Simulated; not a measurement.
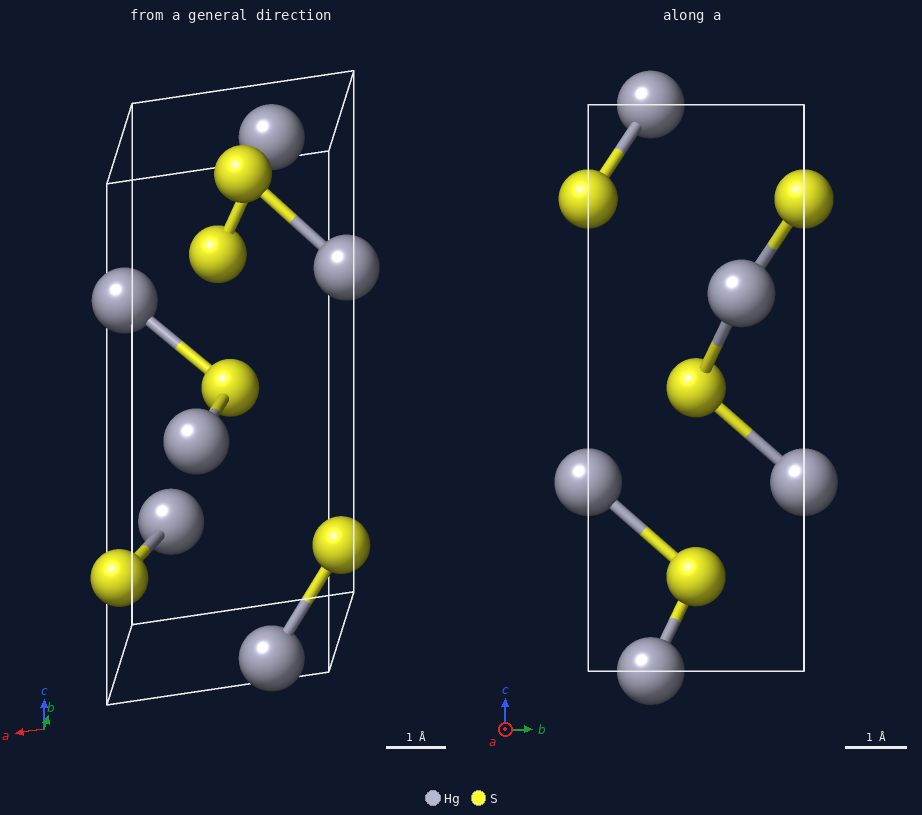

Ball-and-stick representation of a periodic structure, projected from a general direction and along the a axis. The conventional unit cell is drawn as a box.

Cell dimensions are a = 4.139 Å, b = 4.139 Å, c = 9.410 Å, α = 90.00°, β = 90.00°, γ = 120.00°.

Bonds shown: Hg–S up to 3.01 Å (cut-off distances).

### Formula?

HgS. The cell holds 3 Hg, 3 S, counting shared atoms by their share.

### Which space group does it belong to?

P3_121 (No. 152), with Hg on 3a and S on 3b.

The initial geometry was a structure listed in the Materials Project, with elements exchanged, so it need not be a known form of the compound. Earlier steps of the study, as a rule a relaxation of our own, may have changed the cell and positions, so they can lie some per cent off the listed ones. It was run through an electronic-structure code as a DFT input.

The run behind this (6 atoms in its input, 3 SCF iterations) took 23 s on one thread of AMD EPYC 9R45 (Zen 5), with a peak memory of 0.62 GiB. The host was shared, and the program was a development build.
